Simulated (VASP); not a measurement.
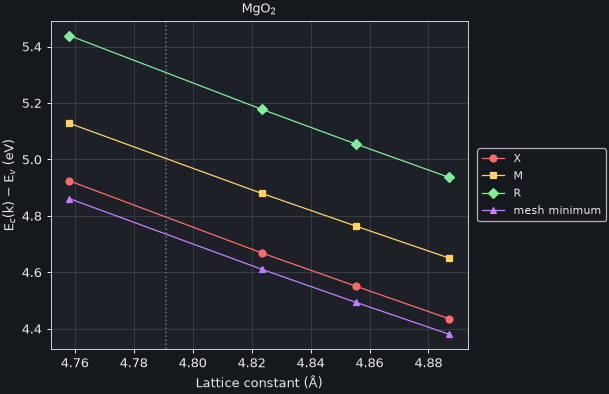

Lowest conduction level at each named k point, counted from the valence-band top at Γ, and the lowest one over the whole k mesh (the mesh minimum, which lies off these points). One run is left out (dotted line).

System: MgO2, space group Pa-3, 12 atoms in the cell. The cell is scaled at fixed shape and fractional positions. Level of theory: r2SCAN, VASP PAW PBE potentials, release 64 (Mg, O), no spin polarisation, no spin-orbit coupling, 6×6×6 k mesh, 520 eV cutoff, Gaussian smearing of 0.02 eV; code VASP 6.6.1.

```csv
cell,X (eV),M (eV),R (eV),mesh minimum (eV)
a = 4.758 Å,4.92,5.13,5.44,4.86
a = 4.823 Å,4.67,4.88,5.18,4.61
a = 4.855 Å,4.55,4.76,5.05,4.49
a = 4.887 Å,4.44,4.65,4.94,4.38
```

Question: Fill in the row for a = 4.791 Å.

Answer: Fits through the other points against the logarithm of the volume give 4.80 eV at X, 5.00 eV at M, 5.31 eV at R and 4.74 eV at the mesh minimum (straight lines). The run itself gives 4.79, 5.00, 5.31 and 4.73 eV, within 0.01 eV of the estimates.

Question: What are the deformation potentials dE/d ln V?

Answer: Straight lines against ln V have slopes of −6.1 eV at X, −6.0 eV at M, −6.3 eV at R and −6.0 eV at the mesh minimum.

The PAW data sets were made with another functional. LDA, GGA and most meta-GGA functionals understate gaps. The cell is a database's computed one.

Timing: 5 timed runs behind this (r2SCAN equation of state; inputs of 12 atoms) needed 43 to 47 s of wall time each (median 46 s), on 4 MPI ranks of Intel Xeon 6975P-C (Granite Rapids). Launch command: `mpirun -np 4 vasp_std > vasp.out`. The hosts were shared, so the times are rough.
